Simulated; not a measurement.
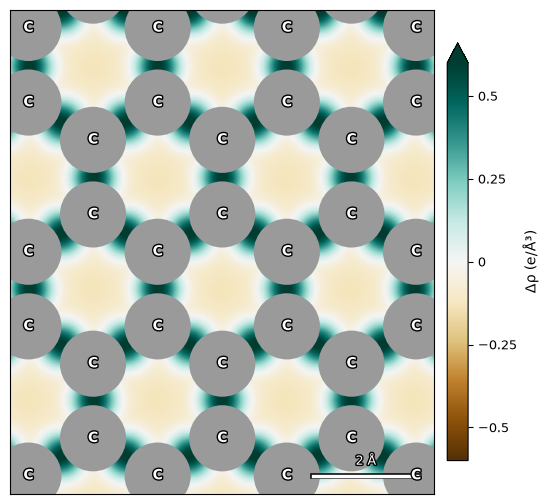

The picture shows: C. Bonding charge density, ρ(crystal) − Σ ρ(neutral atoms): a map on the (001) plane of the conventional cell, with grey discs over the atomic cores. Cores are masked to 0.6 Å (C).

Space group Fmmm; the calculation finds a residual pressure of about 5 GPa at this fixed cell. This isn't the usual form at ambient conditions.

Level of theory: DFT PBE, scalar-relativistic, plane waves, PAW.

Core electrons are frozen (PAW), so the fields are smoothed inside the atomic spheres.

### Describe the bonding charge.

C–C (1.42 Å): Δρ is +0.63 e/Å³ at the midpoint, where it peaks: a build-up of bond charge.
- Over the whole cell, outside the masked cores, the largest gain lies in the shortest C–C contact, between the masked cores, and the largest loss, 0.13 e/Å³, lies 1.4 Å from a carbon nucleus.
- The rearranged charge, half the integral of |Δρ|, is about 0.27 e an atom.

The run took 18 s on 2 threads of Arm Neoverse N1, on a shared host, peak memory 0.39 GiB.
